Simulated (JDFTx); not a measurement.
**Geometry relaxation, with input and output: SbAs (part 1 of 3)**

The run: geometry relaxation of SbAs (R3m, 2 atoms in the cell). Method and program: Kohn-Sham DFT of a periodic cell, r2SCAN, SG15-PBE-1.2, no spin polarisation (JDFTx 1.7.0 (patched build)).

The structure derives from a Materials Project entry.

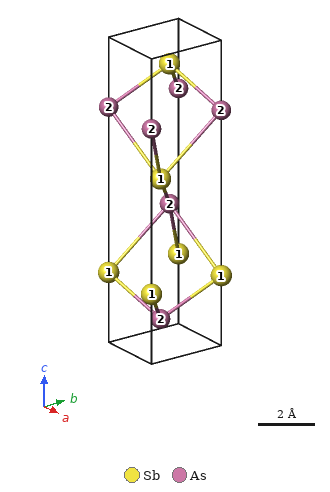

Figure 1. The structure as given in the input (ball-and-stick view of the cell 3 times as large as that of the calculation, set on its symmetry axes, seen slightly off an axis; atoms are numbered from 1 in the order of the input). An atom can appear more than once, as a periodic image.

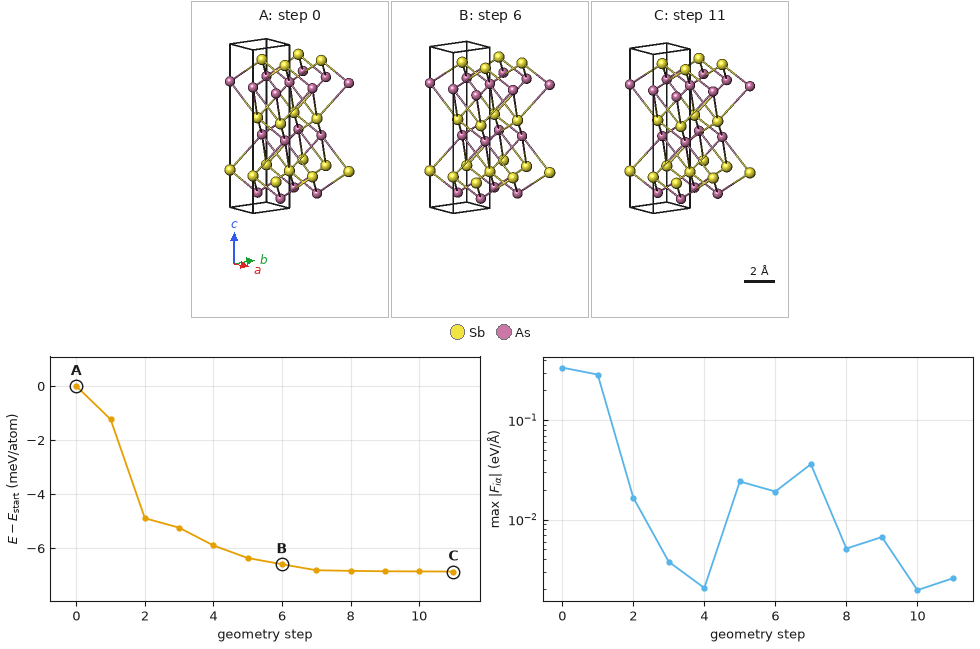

Figure 2. Frames of the relaxation (ball-and-stick view of the cell 3 times as large as that of the calculation, set on its symmetry axes, repeated 2 × 2 × 1, seen slightly off an axis) above the curves, on which the letters mark them (steps are counted from 0).

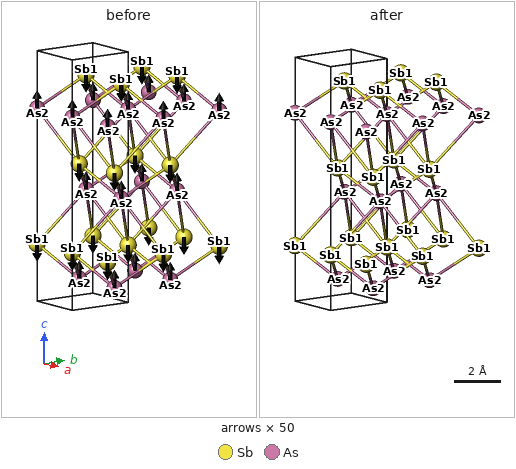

Figure 3. Before (left) and after (right) the relaxation, at one scale (ball-and-stick view of the cell 3 times as large as that of the calculation, set on its symmetry axes, repeated 2 × 2 × 1, seen slightly off an axis). The black arrows give the displacements (without the part carried along by the change of the cell), magnified 50 times. Over 11 geometry steps the energy falls by 6.9 meV per atom. The largest force component goes from 0.34 to 0.0026 eV/Å. The largest moves relative to the cell, 0.016 Å, are those of Sb1 and As2. Largest moves by element: Sb 0.016 Å, As 0.016 Å. Cell: a = b 4.065 → 4.103 Å (+0.9 %), c 11.150 → 10.854 Å (−2.7 %). Volume −0.9 %. Among the contacts that change: Sb1–As2 2.729 → 2.713 Å. The space group stays R3m (No. 160). (Atoms are counted from 1 in the order of the input.)

The input and output of the run follow.

The input
```
lattice \
    3.8412729801    -3.8412729801     0.0000000000 \
    2.2177599891     2.2177599891    -4.4355199781 \
    7.0233453433     7.0233453433     7.0233453433
coords-type Lattice
ion Sb     0.7709015900     0.7709015900     0.7709015900 1
ion As     0.2291004100     0.2291004100     0.2291004100 1

ion-species pseudo/Sb.upf
ion-species pseudo/As.upf
elec-cutoff 40 320
elec-ex-corr mgga-x-r2scan mgga-c-r2scan
kpoint-folding 4 4 4
elec-smearing Fermi 0.0018374661
elec-n-bands 16
electronic-SCF nIterations 100 energyDiffThreshold 1e-09
electronic-minimize nIterations 30 energyDiffThreshold 1e-7
forces-output-coords Cartesian
lattice-minimize nIterations 40 energyDiffThreshold 1e-6

dump-name run.$VAR
dump End Ecomponents EigStats BandEigs Kpoints Forces Stress ElecDensity KEdensity
```

Command:
```bash
jdftx -c 2 -i SbAs.in -o SbAs.out
```

The program's output
```
*************** JDFTx 1.7.0 (patched build) ***************

Input parsed successfully to the following command list (including defaults):
[... the input with its defaults ...]

---------- Setting up symmetries ----------

Non-trivial transmission matrix:
[   1   0   0  ]
[  -1   1   0  ]
[   0  -1   1  ]
with reduced lattice vectors:
[      7.682546     -3.841273      0.000000  ]
[      0.000000      6.653280     -4.435520  ]
[      0.000000      0.000000      7.023345  ]

Found 12 point-group symmetries of the bravais lattice
Found 6 space-group symmetries with basis
Applied RMS atom displacement 0 bohrs to make symmetries exact.

---------- Initializing the Grid ----------
R =
[      3.84127     -3.84127            0  ]
[      2.21776      2.21776     -4.43552  ]
[      7.02335      7.02335      7.02335  ]
unit cell volume = 358.992
G =
[   0.817852   0.472187   0.298205  ]
[  -0.817852   0.472187   0.298205  ]
[ 8.65816e-18  -0.944374   0.298205  ]
Minimum fftbox size, Smin = [  68  68  68  ]
Chosen fftbox size, S = [  70  70  70  ]

---------- Initializing tighter grid for wavefunction operations ----------
R =
[      3.84127     -3.84127            0  ]
[      2.21776      2.21776     -4.43552  ]
[      7.02335      7.02335      7.02335  ]
unit cell volume = 358.992
G =
[   0.817852   0.472187   0.298205  ]
[  -0.817852   0.472187   0.298205  ]
[ 8.65816e-18  -0.944374   0.298205  ]
Minimum fftbox size, Smin = [  48  48  48  ]
Chosen fftbox size, S = [  48  48  48  ]

---------- Exchange Correlation functional ----------
Initialized LibXC exchange functional 'Re-regularized SCAN exchange by Furness et al'
Initialized LibXC correlation functional 'Re-regularized SCAN correlation by Furness et al'

---------- Setting up pseudopotentials ----------
Width of ionic core gaussian charges (only for fluid interactions / plotting) set to 0

Reading pseudopotential file 'pseudo/Sb.upf':
  'Sb' pseudopotential, 'PBE' functional
  Generated using ONCVPSP code by D. R. Hamann
  15 valence electrons, 0 orbitals, 6 projectors, 602 radial grid points, with lMax = 2
  Core radius for overlap checks: 2.77 bohrs.

Reading pseudopotential file 'pseudo/As.upf':
  'As' pseudopotential, 'PBE' functional
  Generated using ONCVPSP code by D. R. Hamann
  5 valence electrons, 0 orbitals, 6 projectors, 602 radial grid points, with lMax = 2
  Core radius for overlap checks: 2.53 bohrs.

Initialized 2 species with 2 total atoms.

Folded 1 k-points by 4x4x4 to 64 k-points.

---------- Setting up k-points, bands, fillings ----------
Adding inversion symmetry to k-mesh for non-inversion-symmetric unit cell.
Reduced to 13 k-points under symmetry.
Computing the number of bands and number of electrons
Calculating initial fillings.
nElectrons:  20.000000   nBands: 16   nStates: 13

----- Setting up reduced wavefunction bases (one per k-point) -----
average nbasis = 4339.141 , ideal nbasis = 4337.795

---------- Setting up ewald sum ----------
Optimum gaussian width for ewald sums = 2.580185 bohr.
Real space sum over 1331 unit cells with max indices [  5  5  5  ]
Reciprocal space sum over 2197 terms with max indices [  6  6  6  ]

---------- Allocating electronic variables ----------
Initializing wave functions:  (No orbitals for LCAO)  bandwidth-limited random numbers

--------- Lattice Minimization ---------

Setting the auxilliary hamiltonian equal to the subspace hamiltonian.

-------- Electronic minimization -----------
Will mix electronic and kinetic density at each iteration.
	FillingsUpdate:  mu: +0.828936866  nElectrons: 20.000000
	FillingsUpdate:  mu: +0.270640694  nElectrons: 20.000000
SCF: Cycle:  0   F: -66.518157126959068   dF: -1.938e+01   |Residual|: 4.432e+00   |deigs|: 1.505e+00
	FillingsUpdate:  mu: +0.100000000  nElectrons: 20.000000
SCF: Cycle:  1   F: -70.311966990585574   dF: -3.794e+00   |Residual|: 5.793e+00   |deigs|: 3.699e-01
	FillingsUpdate:  mu: +0.064562460  nElectrons: 20.000000
SCF: Cycle:  2   F: -66.272425247106966   dF: +4.040e+00   |Residual|: 9.478e+00   |deigs|: 4.639e-01
	FillingsUpdate:  mu: -22.054132313  nElectrons: 20.000000
SCF: Cycle:  3   F: +146.204844658911014   dF: +2.125e+02   |Residual|: 4.772e+01   |deigs|: 1.831e+02
	FillingsUpdate:  mu: -217.779297251  nElectrons: 20.000000
SCF: Cycle:  4   F: +376.800043755947797   dF: +2.306e+02   |Residual|: 1.201e+02   |deigs|: 6.879e+02
	FillingsUpdate:  mu: -10.146912853  nElectrons: 20.000000
SCF: Cycle:  5   F: +279.670660710422680   dF: -9.713e+01   |Residual|: 8.990e+01   |deigs|: 8.261e+02
	FillingsUpdate:  mu: -25.774366178  nElectrons: 20.000000
SCF: Cycle:  6   F: +281.118609971615285   dF: +1.448e+00   |Residual|: 7.923e+01   |deigs|: 1.355e+01
	FillingsUpdate:  mu: -91.063677544  nElectrons: 20.000000
SCF: Cycle:  7   F: +414.485237745884547   dF: +1.334e+02   |Residual|: 1.411e+02   |deigs|: 2.783e+02
	FillingsUpdate:  mu: -38.372237277  nElectrons: 20.000000
SCF: Cycle:  8   F: +460.627973296689390   dF: +4.614e+01   |Residual|: 1.495e+02   |deigs|: 1.304e+02
	FillingsUpdate:  mu: -68.535372056  nElectrons: 20.000000
SCF: Cycle:  9   F: +445.738714630267111   dF: -1.489e+01   |Residual|: 1.338e+02   |deigs|: 1.080e+04
	FillingsUpdate:  mu: -903.921058045  nElectrons: 20.000000
SCF: Cycle: 10   F: +486.195766898357988   dF: +4.046e+01   |Residual|: 1.593e+02   |deigs|: 5.073e+03
	FillingsUpdate:  mu: +5.786132189  nElectrons: 20.000000
SCF: Cycle: 11   F: +34.711113241924785   dF: -4.515e+02   |Residual|: 9.858e+00   |deigs|: 6.293e+03
	FillingsUpdate:  mu: +1.431272873  nElectrons: 20.000000
SCF: Cycle: 12   F: -48.431270894234849   dF: -8.314e+01   |Residual|: 2.733e+00   |deigs|: 4.252e+00
	FillingsUpdate:  mu: +0.100000000  nElectrons: 20.000000
SCF: Cycle: 13   F: -70.386845451379628   dF: -2.196e+01   |Residual|: 3.243e+00   |deigs|: 1.413e+00
	FillingsUpdate:  mu: +0.100000000  nElectrons: 20.000000
SCF: Cycle: 14   F: -72.846034469993725   dF: -2.459e+00   |Residual|: 5.200e+00   |deigs|: 2.366e-01
	FillingsUpdate:  mu: +0.100000000  nElectrons: 20.000000
SCF: Cycle: 15   F: -72.545248264740110   dF: +3.008e-01   |Residual|: 6.095e+00   |deigs|: 2.764e-02
	FillingsUpdate:  mu: +0.100000000  nElectrons: 20.000000
SCF: Cycle: 16   F: -72.512709034289969   dF: +3.254e-02   |Residual|: 6.366e+00   |deigs|: 1.498e-02
	FillingsUpdate:  mu: +0.100000000  nElectrons: 20.000000
SCF: Cycle: 17   F: -72.796256021338237   dF: -2.835e-01   |Residual|: 6.491e+00   |deigs|: 3.450e-02
	FillingsUpdate:  mu: +0.100000000  nElectrons: 20.000000
SCF: Cycle: 18   F: -72.851482987297828   dF: -5.523e-02   |Residual|: 6.790e+00   |deigs|: 1.050e-02
	FillingsUpdate:  mu: +0.100000000  nElectrons: 20.000000
SCF: Cycle: 19   F: -72.669435077691503   dF: +1.820e-01   |Residual|: 7.109e+00   |deigs|: 1.370e-02
	FillingsUpdate:  mu: +0.100000000  nElectrons: 20.000000
SCF: Cycle: 20   F: -72.444949440705244   dF: +2.245e-01   |Residual|: 7.349e+00   |deigs|: 1.935e-02
	FillingsUpdate:  mu: +0.100000000  nElectrons: 20.000000
SCF: Cycle: 21   F: -72.147355435133932   dF: +2.976e-01   |Residual|: 7.568e+00   |deigs|: 2.871e-02
	FillingsUpdate:  mu: +0.100000000  nElectrons: 20.000000
SCF: Cycle: 22   F: -71.476207113578511   dF: +6.711e-01   |Residual|: 8.224e+00   |deigs|: 7.284e-02
	FillingsUpdate:  mu: +0.215719682  nElectrons: 20.000000
SCF: Cycle: 23   F: -74.611289523183174   dF: -3.135e+00   |Residual|: 6.615e+00   |deigs|: 3.049e-01
	FillingsUpdate:  mu: +0.346694848  nElectrons: 20.000000
SCF: Cycle: 24   F: -76.265425120400167   dF: -1.654e+00   |Residual|: 4.193e+00   |deigs|: 3.357e-01
	FillingsUpdate:  mu: +0.251925000  nElectrons: 20.000000
SCF: Cycle: 25   F: -57.856160555305067   dF: +1.841e+01   |Residual|: 8.730e+00   |deigs|: 1.485e+00
	FillingsUpdate:  mu: -0.711410462  nElectrons: 20.000000
SCF: Cycle: 26   F: +159.077253275935249   dF: +2.169e+02   |Residual|: 5.542e+01   |deigs|: 7.426e+01
	FillingsUpdate:  mu: -0.634466805  nElectrons: 20.000000
SCF: Cycle: 27   F: +170.003757889166621   dF: +1.093e+01   |Residual|: 8.688e+01   |deigs|: 5.390e+01
	FillingsUpdate:  mu: -0.617762676  nElectrons: 20.000000
SCF: Cycle: 28   F: +25.275065593984511   dF: -1.447e+02   |Residual|: 2.737e+01   |deigs|: 8.622e+01
	FillingsUpdate:  mu: -0.570108444  nElectrons: 20.000000
SCF: Cycle: 29   F: +273.751543436189024   dF: +2.485e+02   |Residual|: 1.036e+02   |deigs|: 1.297e+03
	FillingsUpdate:  mu: -244.988952056  nElectrons: 20.000000
SCF: Cycle: 30   F: +441.146104000556420   dF: +1.674e+02   |Residual|: 1.399e+02   |deigs|: 9.993e+02
	FillingsUpdate:  mu: +0.717082315  nElectrons: 20.000000
SCF: Cycle: 31   F: +212.020680735384531   dF: -2.291e+02   |Residual|: 1.023e+02   |deigs|: 3.361e+02
	FillingsUpdate:  mu: -0.560643634  nElectrons: 20.000000
SCF: Cycle: 32   F: +211.682894454759378   dF: -3.378e-01   |Residual|: 8.579e+01   |deigs|: 4.144e+02
	FillingsUpdate:  mu: +0.440905790  nElectrons: 20.000000
SCF: Cycle: 33   F: +174.879834751475499   dF: -3.680e+01   |Residual|: 9.698e+01   |deigs|: 6.564e+01
	FillingsUpdate:  mu: +0.554847637  nElectrons: 20.000000
SCF: Cycle: 34   F: -71.349095101888977   dF: -2.462e+02   |Residual|: 1.202e+00   |deigs|: 1.130e+02
	FillingsUpdate:  mu: +0.325532312  nElectrons: 20.000000
SCF: Cycle: 35   F: -76.045605673583609   dF: -4.697e+00   |Residual|: 1.610e+00   |deigs|: 3.765e-01
	FillingsUpdate:  mu: +0.321541851  nElectrons: 20.000000
SCF: Cycle: 36   F: -76.344971298404801   dF: -2.994e-01   |Residual|: 1.862e+00   |deigs|: 3.209e-02
	FillingsUpdate:  mu: +0.321871939  nElectrons: 20.000000
SCF: Cycle: 37   F: -76.345289492894054   dF: -3.182e-04   |Residual|: 1.979e+00   |deigs|: 2.049e-03
	FillingsUpdate:  mu: +0.322715561  nElectrons: 20.000000
SCF: Cycle: 38   F: -76.364672843773363   dF: -1.938e-02   |Residual|: 1.970e+00   |deigs|: 6.438e-03
	FillingsUpdate:  mu: +0.322653523  nElectrons: 20.000000
SCF: Cycle: 39   F: -76.369636511156003   dF: -4.964e-03   |Residual|: 1.921e+00   |deigs|: 2.200e-03
	FillingsUpdate:  mu: +0.323057109  nElectrons: 20.000000
SCF: Cycle: 40   F: -76.381691679988336   dF: -1.206e-02   |Residual|: 1.826e+00   |deigs|: 5.158e-03
	FillingsUpdate:  mu: +0.324564265  nElectrons: 20.000000
SCF: Cycle: 41   F: -76.398101551117136   dF: -1.641e-02   |Residual|: 1.713e+00   |deigs|: 6.667e-03
	FillingsUpdate:  mu: +0.332290015  nElectrons: 20.000000
SCF: Cycle: 42   F: -76.484442446412174   dF: -8.634e-02   |Residual|: 1.031e+00   |deigs|: 4.320e-02
	FillingsUpdate:  mu: +0.335191507  nElectrons: 20.000000
SCF: Cycle: 43   F: -76.497293805725135   dF: -1.285e-02   |Residual|: 8.926e-01   |deigs|: 7.116e-03
	FillingsUpdate:  mu: +0.343235131  nElectrons: 20.000000
SCF: Cycle: 44   F: -76.529052010876811   dF: -3.176e-02   |Residual|: 3.215e-01   |deigs|: 3.570e-02
	FillingsUpdate:  mu: +0.347278132  nElectrons: 20.000000
SCF: Cycle: 45   F: -76.534341418854950   dF: -5.289e-03   |Residual|: 4.528e-02   |deigs|: 1.996e-02
	FillingsUpdate:  mu: +0.346662364  nElectrons: 20.000000
SCF: Cycle: 46   F: -76.534505897795043   dF: -1.645e-04   |Residual|: 1.929e-02   |deigs|: 1.777e-03
	FillingsUpdate:  mu: +0.346399213  nElectrons: 20.000000
SCF: Cycle: 47   F: -76.534626474704780   dF: -1.206e-04   |Residual|: 5.236e-03   |deigs|: 8.693e-04
	FillingsUpdate:  mu: +0.346445434  nElectrons: 20.000000
SCF: Cycle: 48   F: -76.534630386695326   dF: -3.912e-06   |Residual|: 1.963e-03   |deigs|: 1.319e-04
	FillingsUpdate:  mu: +0.346452524  nElectrons: 20.000000
SCF: Cycle: 49   F: -76.534632035503705   dF: -1.649e-06   |Residual|: 4.813e-04   |deigs|: 8.947e-05
	FillingsUpdate:  mu: +0.346453028  nElectrons: 20.000000
SCF: Cycle: 50   F: -76.534632158837368   dF: -1.233e-07   |Residual|: 2.131e-04   |deigs|: 2.104e-05
	FillingsUpdate:  mu: +0.346455977  nElectrons: 20.000000
SCF: Cycle: 51   F: -76.534632192182116   dF: -3.334e-08   |Residual|: 8.798e-05   |deigs|: 7.495e-06
	FillingsUpdate:  mu: +0.346457850  nElectrons: 20.000000
SCF: Cycle: 52   F: -76.534632198938525   dF: -6.756e-09   |Residual|: 3.410e-05   |deigs|: 6.771e-06
	FillingsUpdate:  mu: +0.346457437  nElectrons: 20.000000
SCF: Cycle: 53   F: -76.534632201436366   dF: -2.498e-09   |Residual|: 1.389e-05   |deigs|: 5.608e-06
	FillingsUpdate:  mu: +0.346457258  nElectrons: 20.000000
SCF: Cycle: 54   F: -76.534632201964911   dF: -5.285e-10   |Residual|: 4.431e-06   |deigs|: 5.121e-06
	FillingsUpdate:  mu: +0.346457216  nElectrons: 20.000000
SCF: Cycle: 55   F: -76.534632202154029   dF: -1.891e-10   |Residual|: 2.680e-06   |deigs|: 8.856e-06
SCF: Converged (|Delta E|<1.000000e-09 for 2 iters).

Setting wave functions to eigenvectors of Hamiltonian
# Lattice vectors:
R =
[      3.84127     -3.84127            0  ]
[      2.21776      2.21776     -4.43552  ]
[      7.02335      7.02335      7.02335  ]
unit cell volume = 358.992
```
